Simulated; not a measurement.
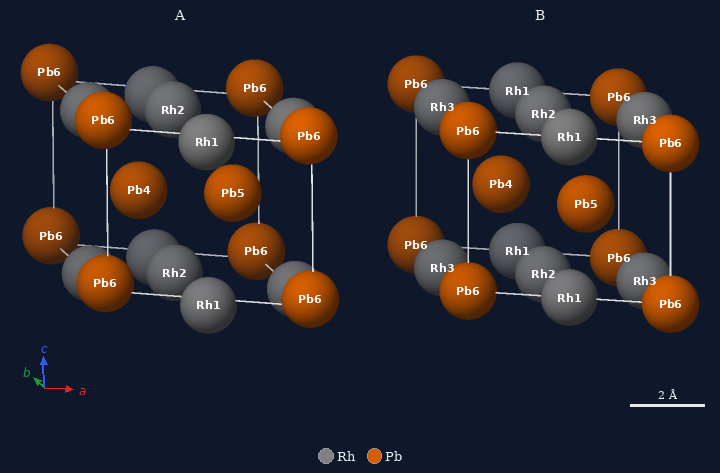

Two geometries of crystalline RhPb (built on the RhPb-type type): one is the relaxed structure, the other was perturbed away from it. The picture is a spheres-only view of the cell of the calculation, seen slightly off an axis.

Computed with DFT PBE, scalar-relativistic, plane waves, PAW. Set-up: plane-wave cutoff 420 eV; k-point mesh 6 × 6 × 6; occupations gaussian; smearing width 0.05 eV; no spin polarisation.

**Which one is perturbed?**

Structure A is the perturbed one. The cell is strained by +2.7 % roughly along [1 0 −1], +0.6 % along [1 −2 3], −0.1 % along [3 3 1] (volume +3.3 %) and atoms are displaced by up to 0.39 Å (root mean square over those that move 0.27 Å) relative to the cell: Pb5 0.39 Å roughly along [1 0 2], Rh3 0.32 Å along [2 1 −2]. No relaxation follows. Energy change: +336 meV per atom. Pressure: 0.0 GPa before, 7.4 GPa after. The principal stresses (compression positive) are 10.7 GPa along [2 1 2], 9.2 GPa roughly along [1 1 −1], 2.4 GPa along [−1 3 1]. The largest force is 4.2 eV/Å, on Pb5, roughly along [−1 0 −3]. The forces mostly point back along the displacements (cosine −0.90). Among the bonded contacts that change: Pb–Rh 2.803 → 2.481 to 3.353 Å, Rh–Rh 2.878 → 2.460 to 3.412 Å, Pb–Rh 2.878 → 2.755 to 3.026 Å. The space group (tolerance 0.01 Å) goes from P6/mmm (No. 191) to P1 (No. 1).

Wall time of the runs with 6 atoms in the input: PBE cell relaxation, 18 s; PBE single point, 19 s. They ran on 4 threads of Arm Neoverse V2. Launch command: `dft run input.yaml --threads 4 --pin off --max-ram 7168MiB --backend cpu --events-out ev --progress --plain --runs-dir out`. The times give a sense of scale, and aren't a controlled comparison. The hosts were shared, so the times are rough. The program was a development build.
